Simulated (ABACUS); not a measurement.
# KCl: band-structure run (part 1 of 2)

- system: KCl (Fm-3m, 2 atoms in the cell)
- method: Kohn-Sham DFT of a periodic cell, rSCAN, SG15 ONCV 1.2 PBE, no spin polarisation (ABACUS 3.10.1)

The structure derives from an entry of the Crystallography Open Database.

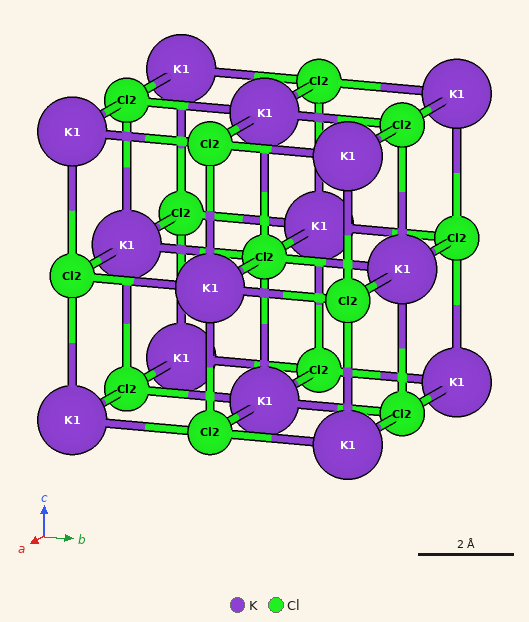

Fig. 1: The structure as given in the input (ball-and-stick view of the cell 4 times as large as that of the calculation, set on its symmetry axes, seen slightly off an axis; atoms are numbered from 1 in the order of the input). Near neighbours in the crystal (not all of them lie inside the picture): K has 6 Cl at 3.15 Å; Cl has 6 K at 3.15 Å.

### Summary

| quantity | value |
| --- | --- |
| outcome | converged |
| space group (tolerance 0.01 Å) | Fm-3m (225) |
| electrons treated | 16 |
| free energy | −1189.9348 eV |
| Fermi energy of the self-consistent step | 3.425 eV |
| gap on the k-point mesh | 5.67 eV |
| pressure | −0.17 GPa |
| largest force (length of the vector) | under 0.001 eV/Å |
| hardware | 4 threads of Intel Xeon (Sapphire Rapids), 16 GiB of memory available, shared host |

### Input file
```
INPUT_PARAMETERS
suffix              KCl
calculation         scf
basis_type          pw
pseudo_dir          ./
latname             fcc
symmetry            1
dft_functional      MGGA_X_RSCAN+MGGA_C_RSCAN
ecutwfc             86
pseudo_rcut         10
nspin               1
nbands              18
ks_solver           dav
smearing_method     fd
smearing_sigma      0.00367493
scf_thr             1e-08
scf_nmax            100
mixing_type         broyden
mixing_beta         0.7
cal_force           1
cal_stress          1
mixing_tau          1
out_chg             1
out_pot             2
out_elf             1
```

### File STRU
```
ATOMIC_SPECIES
K 39.0983 K_ONCV_PBE-1.2.upf
Cl 35.4500 Cl_ONCV_PBE-1.2.upf

LATTICE_CONSTANT
11.8919331187

ATOMIC_POSITIONS
Direct

K
0.0
1
0.0000000000 0.0000000000 0.0000000000 1 1 1

Cl
0.0
1
0.5000000000 0.5000000000 0.5000000000 1 1 1
```

### File KPT
```
K_POINTS
0
Gamma
4 4 4 0 0 0
```

Launch command:
```bash
OMP_NUM_THREADS=1 mpirun -np 4 abacus > log
```

### Log
```
ABACUS v3.10.1

               Atomic-orbital Based Ab-initio Computation at UStc

 ------------------------------------------------------------------------------------

 READING GENERAL INFORMATION
                           global_out_dir = OUT.KCl/
                           global_in_card = INPUT
                               pseudo_dir = ./
                              orbital_dir =
                                    DSIZE = 4
                                    GSIZE = 1

 READING UNITCELL INFORMATION
                                    ntype = 2
                  lattice constant (Bohr) = 11.8919
              lattice constant (Angstrom) = 6.29294

 READING ATOM TYPE 1
                               atom label = K
                      L=0, number of zeta = 1
                      L=1, number of zeta = 1
                      L=2, number of zeta = 1
             number of atom for this type = 1

 READING ATOM TYPE 2
                               atom label = Cl
                      L=0, number of zeta = 1
                      L=1, number of zeta = 1
                      L=2, number of zeta = 1
             number of atom for this type = 1

                        TOTAL ATOM NUMBER = 2
DIRECT COORDINATES
    atom                   x                   y                   z     mag                  vx                  vy                  vz
taud_K1            0.0000000000        0.0000000000        0.0000000000  0.0000        0.0000000000        0.0000000000        0.0000000000
taud_Cl1            0.5000000000        0.5000000000        0.5000000000  0.0000        0.0000000000        0.0000000000        0.0000000000

                          Volume (Bohr^3) = 420.434
                             Volume (A^3) = 62.3018

 Lattice vectors: (Cartesian coordinate: in unit of a_0)
                 -0.5                  +0                +0.5
                   +0                +0.5                +0.5
                 -0.5                +0.5                  +0
 Reciprocal vectors: (Cartesian coordinate: in unit of 2 pi/a_0)
                   -1                  -1                  +1
                   +1                  +1                  +1
                   -1                  +1                  -1
 The esolver type has been set to : ksdft_pw

                PAO radial cut off (Bohr) = 10

 Read in pseudopotential file is K_ONCV_PBE-1.2.upf
                     pseudopotential type = NC
          exchange-correlation functional = PBE
                 nonlocal core correction = 0
                        valence electrons = 9
                                     lmax = 2
                           number of zeta = 0
                     number of projectors = 6
                           L of projector = 0
                           L of projector = 0
                           L of projector = 1
                           L of projector = 1
                           L of projector = 2
                           L of projector = 2
 XC functional updated to : MGGA_X_RSCAN+MGGA_C_RSCAN
          exchange-correlation functional = MGGA_X_RSCAN+MGGA_C_RSCAN
                PAO radial cut off (Bohr) = 10

 Read in pseudopotential file is Cl_ONCV_PBE-1.2.upf
                     pseudopotential type = NC
          exchange-correlation functional = PBE
                 nonlocal core correction = 0
                        valence electrons = 7
                                     lmax = 1
                           number of zeta = 0
                     number of projectors = 4
                           L of projector = 0
                           L of projector = 0
                           L of projector = 1
                           L of projector = 1
 XC functional updated to : MGGA_X_RSCAN+MGGA_C_RSCAN
          exchange-correlation functional = MGGA_X_RSCAN+MGGA_C_RSCAN
     initial pseudo atomic orbital number = 0

 SETUP THE ELECTRONS NUMBER
             electron number of element K = 9
       total electron number of element K = 9
            electron number of element Cl = 7
      total electron number of element Cl = 7
            AUTOSET number of electrons:  = 16
                           occupied bands = 8
                                   NBANDS = 18
                                   NLOCAL = 18

%%%%%%%%%%%%%%%%%%%%%%%%%%%%%%%%%%%%%%%%%%%%%%%%%%%%%%%%%%%%%%%%%%%%%%%%%%%%%%%%%%%%%%%%%%%%%%%%%%%%%%%%%%
 Warning: the number of valence electrons in pseudopotential > 1 for K: [Ar] 4s1
 Pseudopotentials with additional electrons can yield (more) accurate outcomes, but may be less efficient.
 If you're confident that your chosen pseudopotential is appropriate, you can safely ignore this warning.
%%%%%%%%%%%%%%%%%%%%%%%%%%%%%%%%%%%%%%%%%%%%%%%%%%%%%%%%%%%%%%%%%%%%%%%%%%%%%%%%%%%%%%%%%%%%%%%%%%%%%%%%%%

 SETUP THE PLANE WAVE BASIS
 energy cutoff for charge/potential (unit:Ry) = 344
            fft grid for charge/potential = [ 50, 50, 50 ]
                        fft grid division = [ 1, 1, 1 ]
        big fft grid for charge/potential = [ 50, 50, 50 ]
                                     nbxx = 32500
                                     nrxx = 32500

 SETUP PLANE WAVES FOR CHARGE/POTENTIAL
                    number of plane waves = 45239
                         number of sticks = 1663

 PARALLEL PW FOR CHARGE/POTENTIAL
     PROC   COLUMNS(POT)             PW
        1            415          11308
        2            416          11311
        3            416          11310
        4            416          11310
 --------------- sum -------------------
        4           1663          45239
                            number of |g| = 413
                                  max |g| = 1232
                                  min |g| = 0

----------- Double Check Mixing Parameters Begin ------------
mixing_type: broyden
mixing_beta: 0.7
mixing_gg0: 1
mixing_gg0_min: 0.1
mixing_ndim: 8
----------- Double Check Mixing Parameters End ------------

 LATTICE VECTORS: (CARTESIAN COORDINATE: IN UNIT OF A0)
                 -0.5                  +0                +0.5
                   +0                +0.5                +0.5
                 -0.5                +0.5                  +0
                       right hand lattice = 1
                                   NORM_A = 0.707107
                                   NORM_B = 0.707107
                                   NORM_C = 0.707107
                           ALPHA (DEGREE) = 60
                           BETA  (DEGREE) = 60
                           GAMMA (DEGREE) = 60

 The lattice vectors have been changed (STRU_SIMPLE.cif)

(for optimal symmetric configuration:)
                             BRAVAIS TYPE = 3
                     BRAVAIS LATTICE NAME = 03. Cubic F (face-centered)
                                    ibrav = 3
                                    IBRAV = 3
                                  BRAVAIS = FACE CENTERED CUBIC
                       LATTICE CONSTANT A = 1
Original cell was already a primitive cell.
                        ROTATION MATRICES = 48
              PURE POINT GROUP OPERATIONS = 48
                   SPACE GROUP OPERATIONS = 48
                              POINT GROUP = O_h
               POINT GROUP IN SPACE GROUP = O_h

 SETUP K-POINTS
                                    nspin = 1
                   Input type of k points = Monkhorst-Pack(Gamma)
                                   nkstot = 64
                       right hand lattice = 1
(for reciprocal lattice: )
                             BRAVAIS TYPE = 2
                     BRAVAIS LATTICE NAME = 02. Cubic I (body-centered)
                                    ibrav = 2
                       right hand lattice = 1
(for k-lattice: )
                             BRAVAIS TYPE = 2
                     BRAVAIS LATTICE NAME = 02. Cubic I (body-centered)
                                    ibrav = 2
                       right hand lattice = 1
                        ROTATION MATRICES = 48
                               nkstot_ibz = 8
K-POINTS REDUCTION ACCORDING TO SYMMETRY
     IBZ    DIRECT_X    DIRECT_Y    DIRECT_Z  WEIGHT  ibz2bz
       1  0.00000000  0.00000000  0.00000000  0.0156       0
       2  0.25000000  0.25000000  0.25000000  0.1250       1
       3  0.50000000  0.50000000  0.50000000  0.0625       2
       4  0.25000000  0.25000000  0.00000000  0.0938       5
       5  0.50000000  0.50000000  0.25000000  0.3750       6
       6  0.50000000  0.25000000  0.25000000  0.1875       7
       7  0.50000000  0.50000000  0.00000000  0.0469      10
       8  0.50000000  0.25000000 -0.25000000  0.0938      27

                               nkstot now = 8
[... K-POINTS DIRECT COORDINATES: 8 rows ...]

           k-point number in this process = 8
       minimum distributed K point number = 8
[... stars of the k points ...]

[... K-POINTS CARTESIAN COORDINATES: 8 rows ...]

[... K-POINTS DIRECT COORDINATES: 8 rows ...]

 SETUP PLANE WAVES FOR WAVE FUNCTIONS
     energy cutoff for wavefunc (unit:Ry) = 86
              fft grid for wave functions = [ 50, 50, 50 ]
                    number of plane waves = 6855
                         number of sticks = 475

 PARALLEL PW FOR WAVE FUNCTIONS
     PROC   COLUMNS(POT)             PW
        1            119           1715
        2            118           1712
        3            119           1714
        4            119           1714
 --------------- sum -------------------
        4            475           6855

 SETUP NONLOCAL PSEUDOPOTENTIALS IN PLANE WAVE BASIS
 K non-local projectors:
 projector 1 L=0
 projector 2 L=0
 projector 3 L=1
 projector 4 L=1
 projector 5 L=2
 projector 6 L=2
 Cl non-local projectors:
 projector 1 L=0
 projector 2 L=0
 projector 3 L=1
 projector 4 L=1
      TOTAL NUMBER OF NONLOCAL PROJECTORS = 26

 Init Non-Local PseudoPotential table :
 Init Non-Local-Pseudopotential done.

                                     npwx = 1438

 -------------------------------------------
 SELF-CONSISTENT
 -------------------------------------------
                                 init_chg = atomic

 PW ALGORITHM --------------- ION=   1  ELEC=   1--------------------------------
 Notice: Threshold on eigenvalues was too large.
 hsover_error=0.16 > DRHO=0.152296
 Origin diag ethr = 0.01
 New diag ethr = 0.000951849

 Density error is 0.15143307418
                          Error Threshold = 0.000951848980386
----------------------------------------------------------
     Energy           Rydberg                 eV
----------------------------------------------------------
 E_KohnSham     -87.4344562973       -1189.6068071755
 E_Harris       -88.2080987564       -1200.1327528341
 E_Fermi        0.1312154996         1.7852784599
----------------------------------------------------------

 PW ALGORITHM --------------- ION=   1  ELEC=   2--------------------------------

 Density error is 0.00739423129008
                          Error Threshold = 0.000946456713628
```
